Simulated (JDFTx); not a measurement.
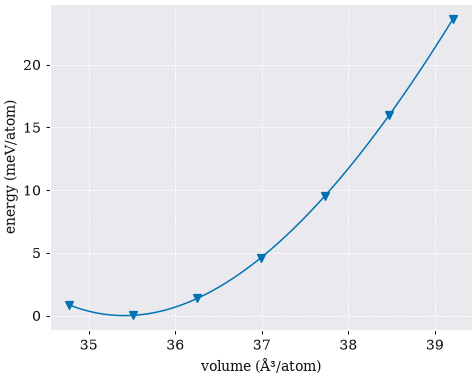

Calculation (JDFTx 1.7.0 (patched build)): plane-wave DFT, no spin polarisation; energies at scaled volumes of the given cell, shape and fractions fixed, counted from the fit's minimum, third-order Birch-Murnaghan fit. Level: PBEsol.

| setting | value |
| --- | --- |
| k mesh | 6×6×6 |
| occupations | Fermi–Dirac |
| smearing width | 0.05 eV |
| potentials | PseudoDojo SR PBEsol 0.4.1 standard |
| wave cutoff | 952.4 eV |
| density cutoff | 7619 eV |

Cell as given: a = 4.198 Å, b = 4.198 Å, c = 4.198 Å, α = 90.00°, β = 90.00°, γ = 90.00°; 2 atoms.

Caption: Energy against volume for TlI, space group Pm-3m (No. 221).

A third-order Birch–Murnaghan fit gives V0 = 35.41 Å³/atom, B0 = 23 GPa and B′ = 5.3. The energy is 0.86 meV/atom at volume 34.77 Å³/atom and 23.67 meV/atom at 39.21 Å³/atom; the lowest computed point is at volume 35.51 Å³/atom (0.02 meV/atom).

Keep in mind: spin-orbit coupling left out, heavy elements.
